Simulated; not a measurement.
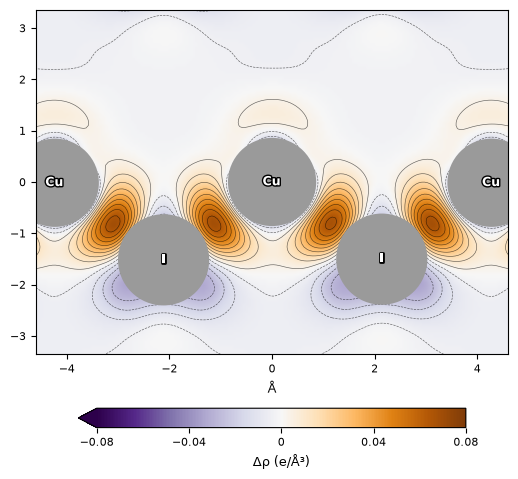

Figure. CuI. Density of the crystal less the sum of free-atom densities: a map on the (101̄) plane of the conventional cell, with grey discs over the atomic cores. Cores are masked to 0.9 Å (Cu) and 0.9 Å (I).

Space group Pc. The cell comes from a database of computed structures, not from a measurement.

The calculation used DFT PBEsol, scalar-relativistic, plane waves, PAW.

In a PAW calculation such maps are meaningful between the atoms, not at the nuclei.

The calculation's input:

```
crystal:
  lattice:
    - [-4.2537394295, 0.0, 0.0]
    - [0.004538043, 0.0, 6.0158311103]
    - [0.0, 8.51185989, 0.0]
  atoms:
    - { symbol: Cu, position: [0.54233161, 0.26697891, 0.62640082] }
    - { symbol: Cu, position: [0.04233161, 0.76697891, 0.37359918] }
    - { symbol: Cu, position: [0.53040908, 0.26957505, 0.12391775] }
    - { symbol: Cu, position: [0.03040908, 0.76957505, 0.87608225] }
    - { symbol: I, position: [0.0413993, 0.01707121, 0.62482571] }
    - { symbol: I, position: [0.5413993, 0.51707121, 0.37517429] }
    - { symbol: I, position: [0.03165902, 0.01927583, 0.12526184] }
    - { symbol: I, position: [0.53165902, 0.51927583, 0.87473816] }
basis:
  ecutwfc: 420
  fft_grid_basis: typed
kpoints:
  mp_grid: { grid: [6, 4, 4] }
hamiltonian:
  xc: pbesol
  pseudopotentials: { kind: paw }
scf:
  occupations: { method: gaussian, width: 0.05 }
output:
  forces: true
  stress: true
  eigenvalues: true
  bader: true
  write_density: true
  volumetric_format: npy
  elf: true
```

Command:

```sh
dft run input.yaml --threads 2 --pin off --max-ram 4096MiB --backend cpu --events-out ev --progress --plain --runs-dir out
```

The picture shows the conventional cell (a = 4.25 Å, b = 8.51 Å, c = 7.37 Å, α = 90.00°, β = 125.23°, γ = 90.00°).

> Read the map: where is density gained and where lost?

Cu–I (2.60 Å): Δρ is +0.07 e/Å³ at the midpoint.
Over the whole cell, outside the masked cores, the largest gain, 0.07 e/Å³, lies 1.2 Å from an iodine nucleus and 1.4 Å from a copper one, and the largest loss lies at the edge of the masked core of I.
In all about 0.15 e an atom is rearranged against the free atoms.
Bader charges: Cu +0.29 and I −0.29 e.

The run behind this (8 atoms in its input) needed 2.7 min on 2 threads of Arm Neoverse N1, with a peak memory of 0.84 GiB. The host was shared, so the time is rough. The program was a development build.
